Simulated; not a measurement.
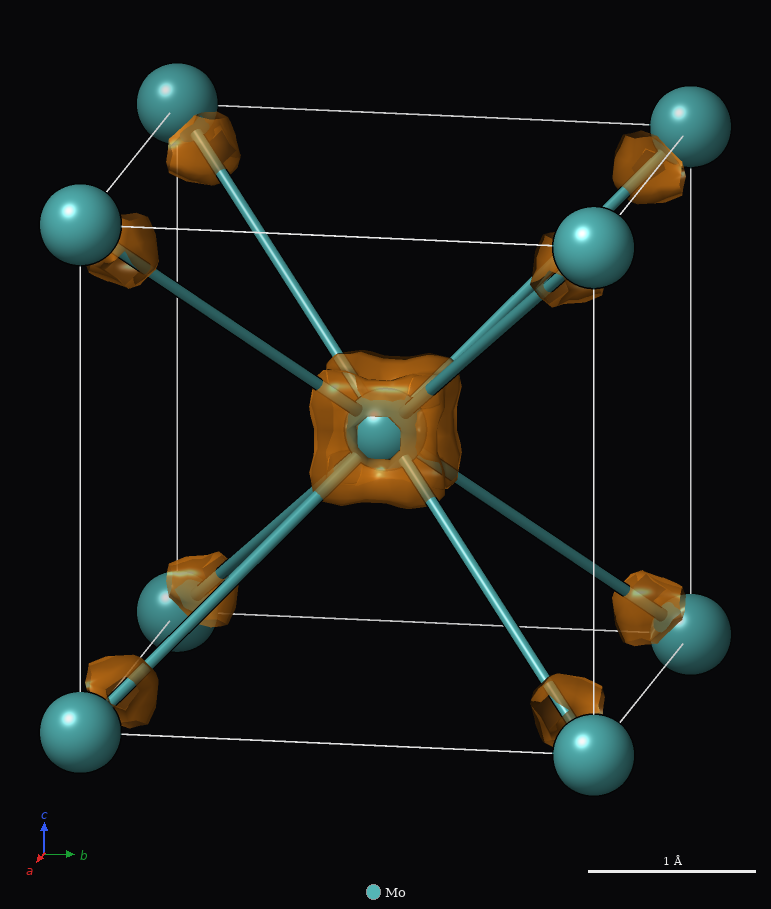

Figure 1: Mo. Density of the Kohn–Sham states from −1.2 to 0.0 eV about the Fermi level (the filled states just under the Fermi level), scaled to one electron a cell: orange surface at 0.2 1/Å³, in the conventional cell seen slightly off an axis.

Space group Im-3m; the calculation finds a residual pressure of about 3 GPa at this fixed cell.

The calculation used DFT PBE, scalar-relativistic, plane waves, PAW.

The plotted fields are those of the smooth pseudo-waves, so they aren't physical inside the PAW spheres.

The calculation's input:

```
crystal:
  lattice:
    - [-1.573415, 1.573415, 1.573415]
    - [1.573415, -1.573415, 1.573415]
    - [1.573415, 1.573415, -1.573415]
  atoms:
    - { symbol: Mo, position: [0.0, 0.0, 0.0] }
basis:
  ecutwfc: 420
  fft_grid_basis: typed
kpoints:
  mp_grid: { grid: [16, 16, 16] }
hamiltonian:
  xc: pbe
scf:
  occupations: { method: gaussian, width: 0.05 }
  n_extra_bands: 6
output:
  forces: true
  stress: false
  eigenvalues: true
  bader: false
  write_density: false
  volumetric_format: npy
  band_densities:
    - { e_range: [-0.25, 0.25] }
    - { e_range: [-1.2, 0.0] }
    - { e_range: [0.0, 1.2] }
    - { e_range: [-7.27, -4.83] }
    - { e_range: [-4.83, -2.42] }
  dos:
    e_range: [-30, 8]
    de: 0.02
    method: { smearing: { sigma: 0.03, scheme: gaussian } }
    projected: { site_lists: { Mo: [Mo] } }
checkpoint:
  read: start.run
  write: ck
  compress: false
  write_wavefunctions: false
  write_every: 100000
```

Command:

```sh
dft run input.yaml --threads 2 --pin off --max-ram 4096MiB --backend cpu --events-out ev --progress --plain --runs-dir out
```

The picture shows the conventional cell (a = 3.15 Å, b = 3.15 Å, c = 3.15 Å, α = 90.00°, β = 90.00°, γ = 90.00°).

Describe these states.

Löwdin projections on the PAW files' atomic orbitals give Mo 4d (90 %) and Mo 5s (10 %).

The run took 0.54 s on 2 threads of AMD EPYC 9R45 96-Core Processor (Zen 5), on a shared host, peak memory 0.35 GiB.
